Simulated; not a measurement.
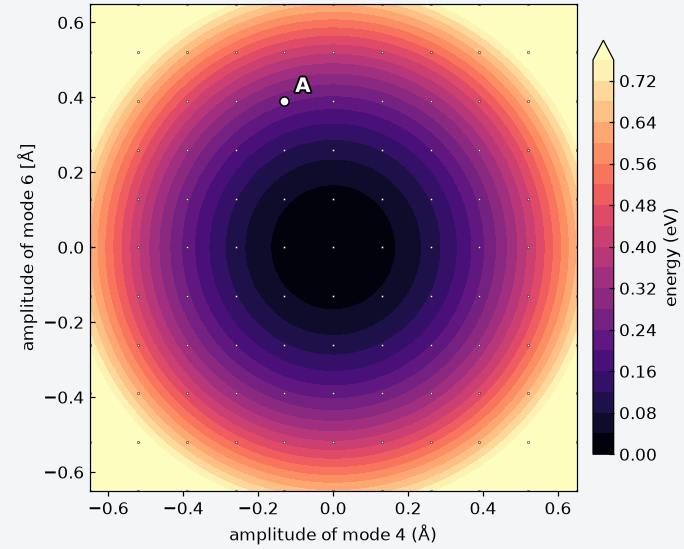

AlP (P6_3mc, No. 186; 8 atoms in the cell). The energy is mapped over two normal modes frozen in (zone-centre modes of the 8-atom cell of this scan, which folds in the wave vector (0, 0, 1/2) of the primitive cell). The first coordinate is: amplitude of mode 4 (81 cm⁻¹), largest displacement; the second: amplitude of mode 6 (81 cm⁻¹), largest displacement. Nothing is relaxed (the cell and all other modes fixed). Grid: 11 × 11 points; 36 points were computed and 85 follow by symmetry. Points are written as (first, second). All energies are given in eV per cell relative to the lowest grid point. These are results of an electronic-structure code, DFT PBEsol, scalar-relativistic, plane waves, PAW, not measurements. Settings: cutoff 420 eV, k-mesh 9×9×2 in the order of the run's cell vectors, gaussian smearing 0.05 eV, no spin polarisation.

In the figure: filled contours, dots at the grid points, one colour for all values above the top of the scale, the point A. Between grid points the surface is interpolated.

Q: Which way does the force act at A, and how strong is it?

A: A, at (−0.13 Å, 0.39 Å), is not a stationary point. The computed force is 0.39 eV for each Å towards larger values of the first coordinate and 1.2 eV for each Å towards smaller values of the second coordinate.

PAW datasets: the set soft_1.

The run behind this (8 atoms in its input) took 16 min (wall time) on 2 threads of Arm Neoverse N1. Command: `dft run input.yaml --threads 2 --pin off --max-ram 4096MiB --backend cpu --events-out ev --progress --plain --runs-dir out`. The host was shared with other jobs. The program was a development build.
